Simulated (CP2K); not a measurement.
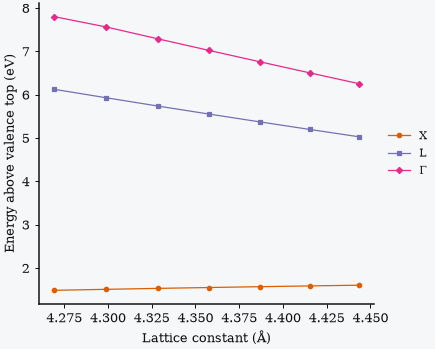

Lowest conduction level at each named k point, counted from the valence-band top at Γ.

System: zincblende SiC, space group F-43m (No. 216), 2 atoms in the primitive cell. The cell is scaled uniformly. Computed with CP2K 2026.2: PBE, POTENTIAL_UZH Si GTH-PBE-q4, C GTH-PBE-q4; TZVP-MOLOPT-PBE-GTH basis, no spin polarisation, no spin-orbit coupling, 10×10×10 k mesh.

Question: How does each level move from a = 4.269 Å to a = 4.443 Å?

Answer: X rises by 0.11 eV, L falls by 1.10 eV and Γ falls by 1.55 eV.

Question: Which of these conduction levels is lowest, and does that change?

Answer: The lowest is the one at X, over the whole range, so among these points the gap stays indirect.

Question: What are the deformation potentials dE/d ln V?

Answer: Straight lines against ln V have slopes of +1.0 eV at X, −9.1 eV at L and −13.0 eV at Γ.

The values:
| cell | X (eV) | L (eV) | Γ (eV) |
| --- | --- | --- | --- |
| a = 4.269 Å | 1.49 | 6.13 | 7.81 |
| a = 4.299 Å | 1.51 | 5.93 | 7.56 |
| a = 4.329 Å | 1.53 | 5.74 | 7.29 |
| a = 4.358 Å | 1.55 | 5.55 | 7.02 |
| a = 4.387 Å | 1.57 | 5.37 | 6.76 |
| a = 4.415 Å | 1.59 | 5.20 | 6.51 |
| a = 4.443 Å | 1.60 | 5.03 | 6.26 |

The basis of atomic orbitals isn't converged, which shifts gaps and empty levels. LDA, GGA and most meta-GGA functionals understate gaps.

Timing: 7 timed runs behind this (PBE single point; inputs of 2 atoms) needed 36 to 59 s of wall time each (median 42 s), on one thread of Arm Neoverse V1. Launch command of the longest: `OMP_NUM_THREADS=1 cp2k.psmp -i sic_scf.inp -o sic_scf.out`. The hosts were shared with other jobs.
